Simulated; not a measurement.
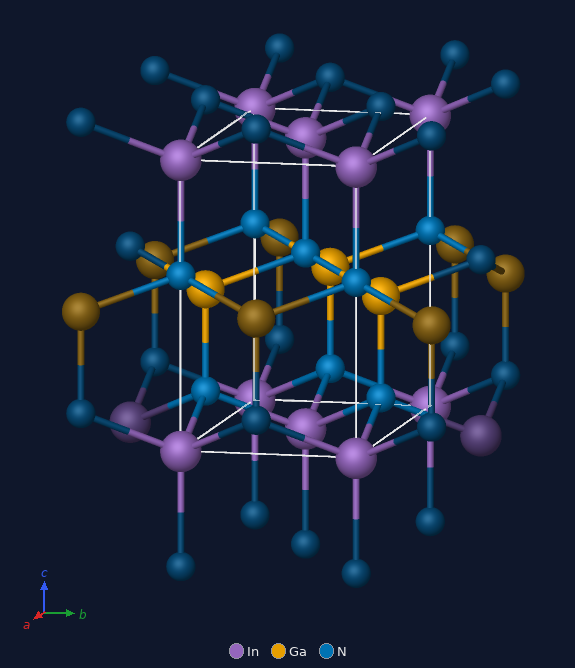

An orthographic ball-and-stick view of the structure, slightly off an axis. The edges of the conventional unit cell are marked. Atoms of adjacent cells appear where they bond to atoms in the box, in fainter colours.

What composition does the cell have?

InGaN$_{2}$. The cell holds 2 In, 2 Ga, 4 N, counting shared atoms by their share.

Which Bravais lattice does it have?

Base-centred monoclinic.

Name the space group.

Cm (No. 8), with In on 2a, Ga on 2a, N on 2a and N on 2a.

To which atoms is each In bonded?

Each In has four N in a tetrahedral arrangement.

How is Ga coordinated?

Four N in a distorted tetrahedral arrangement.

How do the bonded atoms link up through the crystal?

The bonds build a three-dimensional framework.

Origin of the cell: a structure listed in the Materials Project. The cell was then strained or its atoms displaced on purpose. The program was used for an electronic-structure calculation on it.

At this level of theory the run's own cell isn't at rest (stretched, at -5 GPa), so its distances can differ from those at equilibrium, the more so the softer the solid.

The r2SCAN single point behind this (4 atoms in its input) took 51 s of wall time on one thread of AMD EPYC 7R43 (Zen 3), with a peak memory of 0.79 GiB. Launch command: `dft run input.yaml --threads 1 --pin off --max-ram 2560MiB --backend cpu --events-out ev --progress --plain --runs-dir out`. The host was shared with other jobs. The program was a development build.
